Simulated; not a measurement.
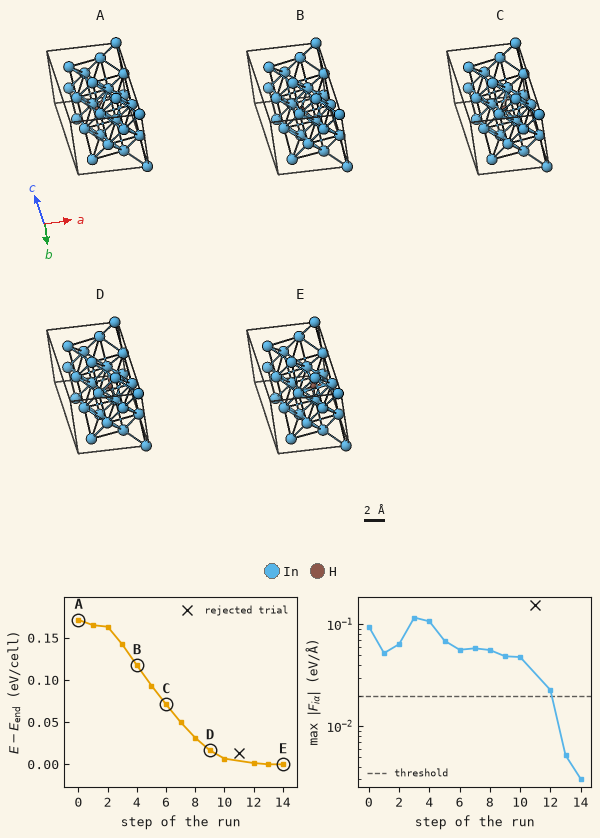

Frames of a relaxation of a defect cell of composition In16H, marked on the history of the run. A ball-and-stick model of the cell of the calculation (origin shifted), seen from a free direction.

Case: H interstitial, charge +0, atoms relaxed.

Computed with DFT PBE, scalar-relativistic, plane waves, PAW. Settings: plane-wave cutoff 420 eV; k-point mesh 4 × 4 × 4; occupations gaussian; smearing width 0.1 eV; mesh shifted by (0.5, 0.5, 0.5); no spin polarisation; atoms relaxed in a fixed cell; force threshold 0.02 eV/Å; at most 60 steps.

**Describe the path.**

The H atom moves most: 1.80 Å along +a. Largest moves by element: H 1.80 Å, In 0.21 Å. The cell stays as it was. Some distances before and after: H–In 3.978 → 2.205 Å, In–In 3.387 → 3.611 Å, In–In 3.388 → 3.284 Å, H–In 2.316 → 2.214 Å. Over 13 accepted moves (14 points after the start) the energy falls by 0.171 eV per cell of the calculation. Largest force component: 0.095 eV/Å at the start, 0.003 eV/Å at the end. The line search rejected the trial step at point 11 of the run, counted from 0. From step 0 to 4: the H atom moves most (0.43 Å), energy −53.9 meV per cell of the calculation. From step 4 to 6: the H atom moves most (0.39 Å), energy −46.4 meV per cell of the calculation. From step 6 to 9: the H atom moves most (0.59 Å), energy −54.6 meV per cell of the calculation. From step 9 to 14: the H atom moves most (0.39 Å), energy −16.6 meV per cell of the calculation.

```csv
step,"E − E(0), meV/atom","largest force component, eV/Å",note
0,0.00,0.0949,
1,-0.37,0.0521,
2,-0.48,0.0640,
3,-1.71,0.1166,
4,-3.17,0.1070,
5,-4.58,0.0691,
6,-5.89,0.0563,
7,-7.14,0.0582,
8,-8.23,0.0560,
9,-9.11,0.0486,
10,-9.69,0.0478,
11,-9.32,0.1534,rejected
12,-9.99,0.0227,
13,-10.08,0.0052,
14,-10.08,0.0030,
```

Limits of the set-up: the periodic images lie only 8.3 Å apart, so the values are limited by the cell's size.

Time and hardware: the PBE relaxation behind this (17 atoms in its input) took 19 min of wall time on 4 threads of Arm Neoverse V1, with a peak memory of 2.4 GiB. The command was `dft run input.yaml --threads 4 --pin off --max-ram 8192MiB --backend cpu --events-out ev --progress --plain --runs-dir out`. The host was shared, so the time is rough. The program was a development build.
